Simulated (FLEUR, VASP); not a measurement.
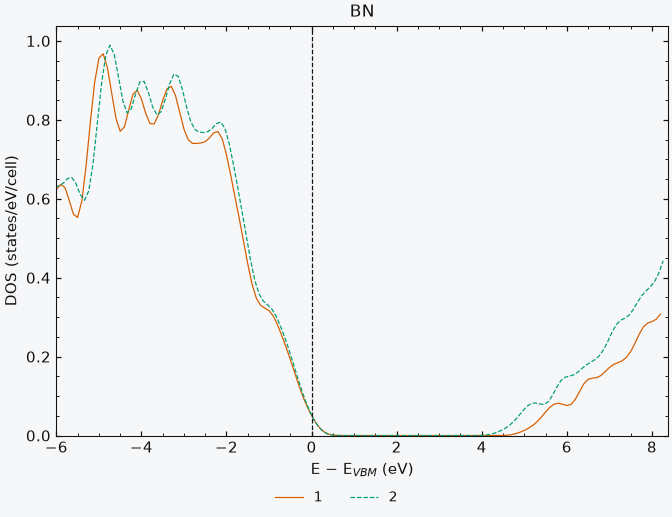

Total densities of states of zincblende BN, space group F-43m, 2 atoms in the primitive cell (cubic a = 3.626 Å), by two methods on the same cell. The DOS curves are built from the levels of the k mesh with Gaussians 0.55 eV wide, which also blur the band edges; ripples of that width can come from the mesh. Each is counted from its own valence-band top.

Which curve is which? The methods: PBE (FLEUR), rSCAN (VASP).

1 is rSCAN (VASP); 2 is PBE (FLEUR). rSCAN (VASP) gives a gap of 5.00 eV and PBE (FLEUR) gives a gap of 4.45 eV.

Settings. rSCAN (VASP): VASP PAW PBE potentials, release 64 (N, B), no spin polarisation, no spin-orbit coupling, 13×13×13 k mesh, 520 eV cutoff, Fermi-Dirac smearing of 0.05 eV (VASP 6.6.1). PBE (FLEUR): all-electron, no spin polarisation, no spin-orbit coupling, 13×13×13 k mesh, Fermi-Dirac smearing of 0.05 eV (FLEUR).

Gaps are the smallest over all k points computed. The two runs differ in program as well. LDA, GGA and most meta-GGA functionals understate gaps. The usual form of BN is layered hexagonal. rSCAN (VASP): the PAW data sets were made with another functional. The cell is at −7 GPa in rSCAN.

Wall times: PBE band structure in FLEUR, 23 s on one thread of Intel Xeon Platinum 8375C (Ice Lake). Each time covers all that its run computed. The hosts were shared with other jobs.
